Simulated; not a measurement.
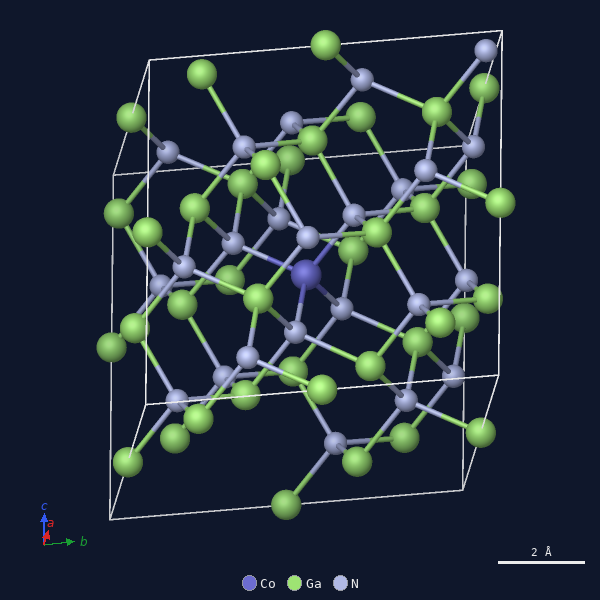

The image is a ball-and-stick drawing of a crystal, viewed from a general direction. One supercell is framed, with atoms on its boundary repeated. The host is GaN, in a cell of 48 sites, and the cell carries a charge of +1.

Question: How does this supercell depart from the perfect host?

Answer: Cobalt on a gallium site (a substitutional impurity). It is bonded to four N in a tetrahedral arrangement at about 1.9 Å.

Computed with an electronic-structure code, DFT PBE, scalar-relativistic, plane waves, PAW. Settings: plane-wave cutoff 420 eV, k-point mesh 2×2×2, Gaussian smearing of 0.01 eV, collinear spins.

Question: Does the defective cell carry a moment?

Answer: Yes, 5.0 μB in the cell.

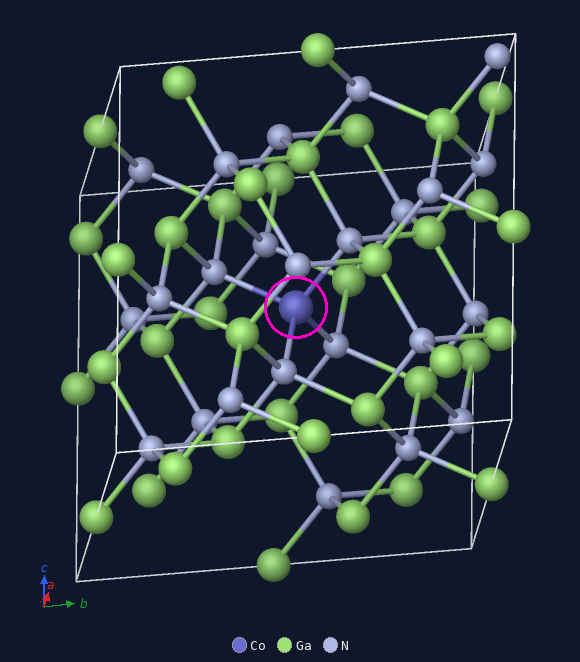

The same cell with a ring at the defect's site.

The atoms were relaxed in the host's cell with DFT PBE, scalar-relativistic, plane waves, PAW.

Run time: a run of the PBE relaxation behind this (48 atoms in its input) took 3.7 min on 4 threads of Arm Neoverse V1, with a peak memory of 3.1 GiB. The machine was shared, so the time is rough. The program was a development build.
